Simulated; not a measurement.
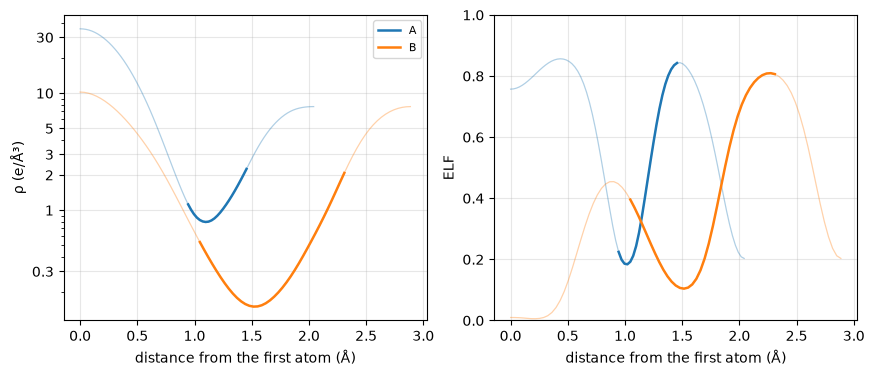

The picture shows: HfPbO3. Valence electron density and ELF along straight lines between neighbouring atoms. Thin, pale parts lie inside the atomic spheres.

Space group Pm-3m; a structure from a database of computed crystals, not necessarily the ambient phase.

Theory: DFT LDA, scalar-relativistic, plane waves, PAW.

The density is the valence pseudo-density of a PAW calculation; it isn't the true density close to the nuclei.

### Which curve belongs to which contact (Hf–O and Pb–O)? The first atom named is at distance zero.

Curve A: Hf–O (2.04 Å): ρ at the midpoint is about 0.87 e/Å³; the ELF peaks at about 0.85 in the valence shell of O, 0.6 Å from its nucleus, and drops to about 0.20 between the two atoms (no localised pair shows between them). Curve B: Pb–O (2.89 Å): ρ at the midpoint is about 0.16 e/Å³; the ELF is about 0.10 at the midpoint; no localised pair shows between them.

Time and hardware: the LDA cell relaxation behind this (5 atoms in its input) took 20 s of wall time on 2 threads of Arm Neoverse V2. The host was shared, and the program was a development build.
